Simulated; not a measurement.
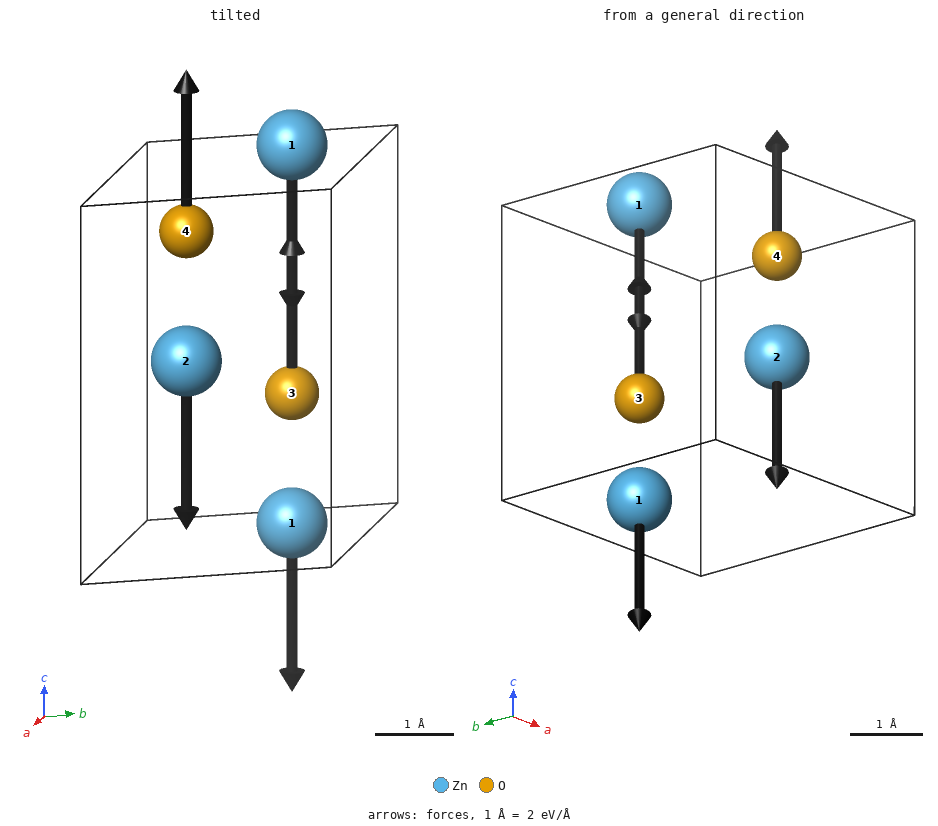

Crystal structure, spheres-only style, seen slightly off an axis and from a general direction. The simulation cell is drawn as a box. The arrows are the computed forces on the atoms.

System: ZnO. Computational set-up: DFT PBE, scalar-relativistic, plane waves, PAW, a 420 eV plane-wave basis, the zone sampled with 9×9×6 points, Gaussian smearing of 0.02 eV, no spin polarisation.

Do the forces show a relaxed structure?

Answer. No. The atoms still feel forces of up to about 3.7 eV/Å, far above a usual threshold of 0.01 to 0.03 eV/Å.

Identify the atom with the maximum force.

Answer. Zn1, Zn2, O3 and O4, about 3.7 eV/Å.

Average the force magnitudes by element.

Answer. Mean magnitudes: about Zn 3.7 eV/Å, O 3.7 eV/Å.

Starting structure: a measured structure from the Crystallography Open Database. The cell was then strained or its atoms displaced on purpose. It was run through an electronic-structure code as a DFT input.

Timing: the PBE single point behind this (4 atoms in its input) took 18 s of wall time on one thread (processor not recorded). Command: `dft run input.yaml --threads 1 --pin off --max-ram 1331MiB --backend cpu --events-out ev --progress --plain --runs-dir out`. The program was a development build.
